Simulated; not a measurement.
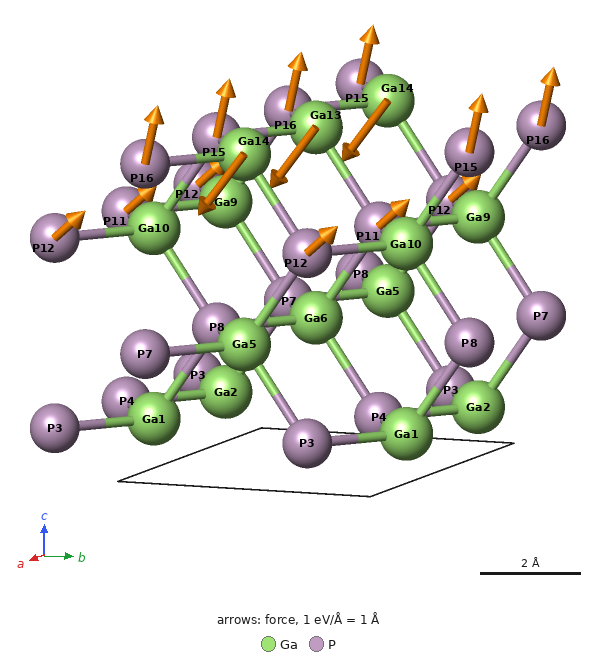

Starting geometry of a slab of composition GaP (cut from the F-43m phase) with the computed forces as orange arrows. Style: ball-and-stick. Shown: the cell of the calculation, outlined in the plane, without the vacuum (origin shifted), slightly off an axis.

Case: clean slab, lower planes held. The slab is the (1 1 0) face of GaP. 8 atoms are held fixed.

Theory: DFT PBE+D3(BJ), scalar-relativistic, plane waves, PAW.

Input file:
```yaml
crystal:
  lattice:
    - [7.7015734665, 0.0, 0.0]
    - [0.0, 5.4458348239, 0.0]
    - [0.0, 0.0, 21.7761800998]
  atoms:
    - { symbol: Ga, position: [0.25, 0.5, 0.3673738903] }
    - { symbol: Ga, position: [0.75, 0.5, 0.3673738903] }
    - { symbol: P, position: [0.5, 0.25, 0.3673738903] }
    - { symbol: P, position: [0.0, 0.25, 0.3673738903] }
    - { symbol: Ga, position: [0.5, 0.0, 0.4557912968] }
    - { symbol: Ga, position: [0.0, 0.0, 0.4557912968] }
    - { symbol: P, position: [0.75, 0.75, 0.4557912968] }
    - { symbol: P, position: [0.25, 0.75, 0.4557912968] }
    - { symbol: Ga, position: [0.75, 0.5, 0.5442087032] }
    - { symbol: Ga, position: [0.25, 0.5, 0.5442087032] }
    - { symbol: P, position: [0.0, 0.25, 0.5442087032] }
    - { symbol: P, position: [0.5, 0.25, 0.5442087032] }
    - { symbol: Ga, position: [0.0, 0.0, 0.6326261097] }
    - { symbol: Ga, position: [0.5, 0.0, 0.6326261097] }
    - { symbol: P, position: [0.25, 0.75, 0.6326261097] }
    - { symbol: P, position: [0.75, 0.75, 0.6326261097] }
basis:
  ecutwfc: 420
kpoints:
  mp_grid: { grid: [2, 3, 1] }
hamiltonian:
  xc: pbe
  dispersion: d3bj
scf:
  occupations: { method: gaussian, width: 0.05 }
output:
  forces: true
  eigenvalues: true
  write_density: true
  write_potential: true
  elf: true
  volumetric_format: npy
relax:
  adjacent_minimum: "off"
  f_tol: 0.03
  max_steps: 70
  constraints: [{ sites: [0, 1, 2, 3, 4, 5, 6, 7] }]
efield:
  axis: 3
  dipole_correction: true
  ramp_width: 0.04
```

Launched with:
```bash
dft run input.yaml --threads 4 --pin off --max-ram 10240MiB --backend cpu --events-out ev --progress --plain --runs-dir out
```

Q: Is this structure relaxed? If not, where do the atoms go?

A: It isn't relaxed: the largest force vector, on Ga atoms, is 1.64 eV/Å. The final displacements follow the starting forces only in part (cosine between the two patterns 0.83). Over 4 accepted moves (5 points after the start) the energy falls by 1.141 eV per cell of the calculation. The largest force component left free by the constraints goes from 1.3 to 0.024 eV/Å. The line search rejected the trial step at point 3 of the run, counted from 0. The largest moves, 0.50 Å, are those of Ga13 and Ga14. Ga13 goes at 43° to the normal (−c side). Largest moves by element: Ga 0.50 Å, P 0.27 Å. The cell stays as it was. Near-neighbour distances that change, for instance: P7–Ga9 2.358 → 2.432 Å, P11–Ga13 2.358 → 2.314 Å, Ga13–P15 2.358 → 2.327 Å, Ga10–P15 2.358 → 2.376 Å. Among the angles between lasting bonds that change: Ga10–P15–Ga13 109.5° → 92.0°, P11–Ga13–P15 109.5° → 122.9°, Ga5–P12–Ga14 109.5° → 96.2°.

Run time: a run of the PBE+D3(BJ) relaxation behind this (16 atoms in its input) took 81 s (wall time) on 4 threads of Intel Xeon Platinum 8259CL (Skylake/Cascade Lake), with a peak memory of 1.6 GiB. The host was shared with other jobs. The program was a development build.
